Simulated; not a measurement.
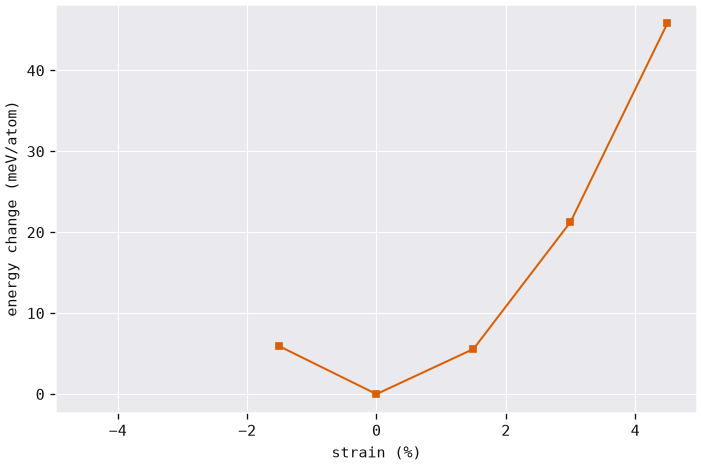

Plotted: energy change against strain for ScH₂, space group Fm-3m (No. 225).

Cell as given: a = 3.368 Å, b = 3.368 Å, c = 4.763 Å, α = 90.00°, β = 90.00°, γ = 90.00°; 6 atoms.

Method: energy, stress and cell of a relaxed crystal along a series of strains, atoms and what the cell freedom names relaxed within the symmetry; plane waves with PAW datasets, Γ-centred k mesh; energies extrapolated to zero smearing. Level: r2SCAN, no spin polarisation.

```json
{"setting": "wave cutoff", "value": "500 eV"}
{"setting": "k mesh", "value": "10×10×8"}
{"setting": "occupations", "value": "Gaussian"}
{"setting": "smearing width", "value": "0.1 eV"}
{"setting": "strain kind", "value": "isotropic"}
{"setting": "cell freedom", "value": "cell held, all vectors scaled"}
```

The points at strain −4.5 % and −3.0 % are left out of the plot. What values does the calculation give there?

| strain (%) | energy change (meV/atom) |
| --- | --- |
| −4.5 | 58.57 |
| −3.0 | 24.86 |

Time and hardware: 7 timed runs behind this (r2SCAN single point; inputs of 6 atoms) took 9.8 to 14 s of wall time each (median 11 s), on one thread (processor not recorded). The program was a development build.
